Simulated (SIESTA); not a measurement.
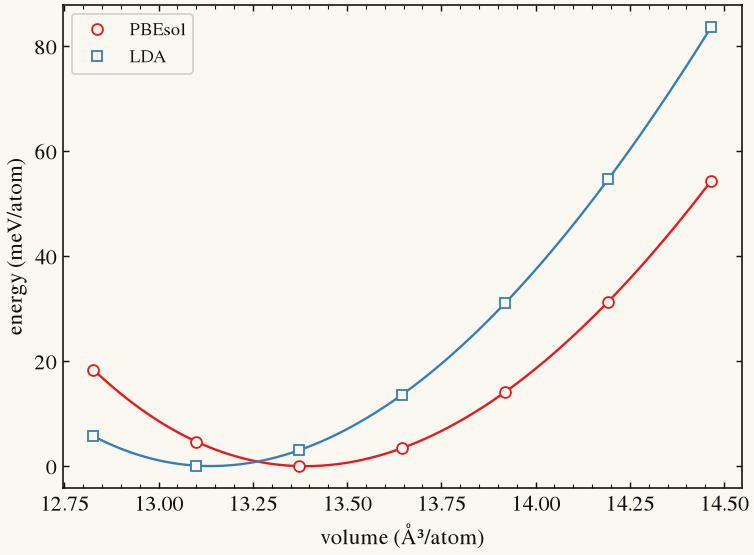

The picture above shows the energy against volume, with one curve for each functional, for Si₂W (space group P6_222).

How it was computed, with SIESTA 5.4.2: DFT in numerical atomic orbitals with pseudopotentials, no spin polarisation; energies at scaled volumes of the given cell, shape and fractions fixed, counted from the fit's minimum, third-order Birch-Murnaghan fit. All runs: no spin polarisation.

| setting | value |
| --- | --- |
| k mesh | 5×5×3 |
| occupations | Fermi–Dirac |
| smearing width | 0.05 eV |
| potentials | PseudoDojo 0.4 standard, converted to PSML, two zetas on semicore shells |

Q: Order the curves by fitted equilibrium volume, smallest first.

A: LDA 13.138, PBEsol 13.389 Å³/atom.

Q: Order the curves by fitted bulk modulus, smallest first.

A: PBEsol 231.3, LDA 237.8 GPa.

Note: mulliken charges mean little with such far-reaching orbitals; short basis over semicore shells; the atomic fractions, and in a volume scan the shape, are frozen while scaling, which makes layered, chain and framework solids too stiff.

Time and hardware: 16 timed runs behind this (inputs of 9 atoms) needed 3.8 to 31 min of wall time each (median 4.4 min), on one thread of Arm Neoverse V2. Of these: LDA single point (7 runs), 3.8 to 4.8 min each; PBEsol equation of state, 31 min. This isn't a like-for-like benchmark. The hosts were shared with other jobs, which can slow a run.
